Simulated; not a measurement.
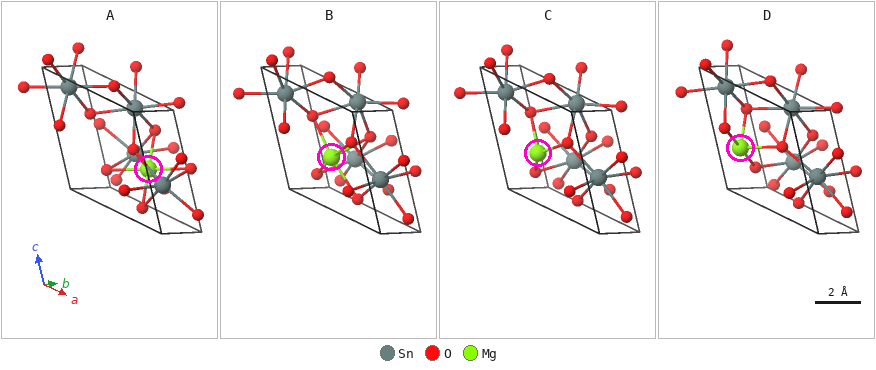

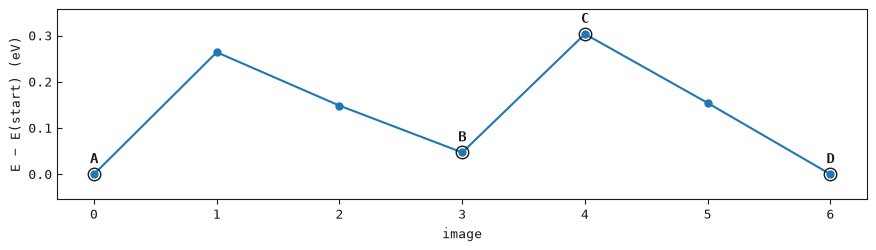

NEB run on a defect cell of composition MgSn₄O₈ (cell charge +2) (13 atoms in the cell). Images are numbered from 0 (start) to 6 (end). Frames A to D are images 0, 3, 4, 6. The picture is a ball-and-stick view of the simulation cell (origin moved), seen from a free direction. The moving atom is ringed, with any periodic copies. Bonds to atoms that aren't drawn are left out.

These are results of DFT PBE, scalar-relativistic, plane waves, PAW, not measurements.

Input file:
```yaml
crystal:
  lattice:
    - [-4.8265176449, 0.0, 3.2381666583]
    - [4.8265176449, 0.0, 3.2381666583]
    - [0.0, 4.828367602, -3.2381666583]
  atoms:
    - { symbol: Sn, position: [0.2270043836, 0.7988116619, 0.5250351929] }
    - { symbol: Sn, position: [0.7738089519, 0.201967125, 0.4749310306] }
    - { symbol: Sn, position: [-0.0013024739, -0.000481624, -0.0017952645] }
    - { symbol: Sn, position: [0.5013024739, 0.500481624, 0.0017952645] }
    - { symbol: O, position: [0.0578818331, 0.3370724731, 0.3329181125] }
    - { symbol: O, position: [0.498200179, 0.7759857707, 0.3357041417] }
    - { symbol: O, position: [0.9337666973, 0.7685382574, 0.20039787] }
    - { symbol: O, position: [0.4512680428, 0.2149101775, 0.1676340793] }
    - { symbol: O, position: [0.5473113654, 0.7836666007, 0.8324396049] }
    - { symbol: O, position: [0.0681391323, 0.2334063505, 0.7996378511] }
    - { symbol: O, position: [0.9403663225, 0.6625098995, 0.6643956138] }
    - { symbol: O, position: [0.5041470545, 0.2248982539, 0.6670946741] }
    - { symbol: Mg, position: [0.497722576, 0.4976883267, 0.5000492689] }
total_charge: 2
basis:
  ecutwfc: 420
  xc_grid: 2
kpoints:
  mp_grid: { grid: [3, 3, 3], shift: [0.0, 0.0, 0.0] }
hamiltonian:
  xc: pbe
scf:
  occupations: { method: gaussian, width: 0.02 }
output:
  forces: true
neb:
  images: 5
  f_tol: 0.05
  max_iterations: 70
  order_check: false
  final_atoms:
    - { symbol: Sn, position: [0.2729956164, 0.7011883381, 0.4749648071] }
    - { symbol: Sn, position: [0.7261910481, 0.298032875, 0.5250689694] }
    - { symbol: Sn, position: [-0.0013024739, -0.000481624, -0.0017952645] }
    - { symbol: Sn, position: [0.5013024739, 0.500481624, 0.0017952645] }
    - { symbol: O, position: [-0.0041470545, 0.2751017461, 0.3329053259] }
    - { symbol: O, position: [0.5596336775, 0.8374901005, 0.3356043862] }
    - { symbol: O, position: [0.9526886346, 0.7163333993, 0.1675603951] }
    - { symbol: O, position: [0.4318608677, 0.2665936495, 0.2003621489] }
    - { symbol: O, position: [0.5662333027, 0.7314617426, 0.79960213] }
    - { symbol: O, position: [0.0487319572, 0.2850898225, 0.8323659207] }
    - { symbol: O, position: [1.001799821, 0.7240142293, 0.6642958583] }
    - { symbol: O, position: [0.4421181669, 0.1629275269, 0.6670818875] }
    - { symbol: Mg, position: [0.002277424, 0.0023116733, 0.4999507311] }
```

Command:
```bash
dft run input.yaml --threads 4 --pin off --max-ram 8192MiB --backend cpu --events-out ev --progress --plain --runs-dir out
```

Read off the barrier and say what moves.

Answer. The path has more than one stage, and so few images may leave a stage unresolved. The Mg atom travels furthest, 3.21 Å from end to end, along [−1 −1 0], on a straight line. At the highest image its nearest neighbour (O) is 1.95 Å away, against 1.97 Å at the start, and the surrounding atoms stand up to 0.32 Å off the mean of their end positions. The two ends have the same energy, and the highest point, image 4, lies 0.30 eV above the start. The profile has 2 maxima (images 1, 4) with a dip at image 3 (+0.05 eV), so the process runs in steps. The band converged in 9 iterations. The largest component of the band force went from 8 to 0.04 eV/Å. The climbing image converged on the top of the path. Its curvatures weren't checked.

Limits of the set-up: the periodic images lie only 5.8 Å apart, so the values are limited by the cell's size; the cell is charged, on a uniform background, and energies carry no finite-size correction.

The run took 5.5 min on 4 threads of Arm Neoverse V1 (shared host), peak memory 1.1 GiB.
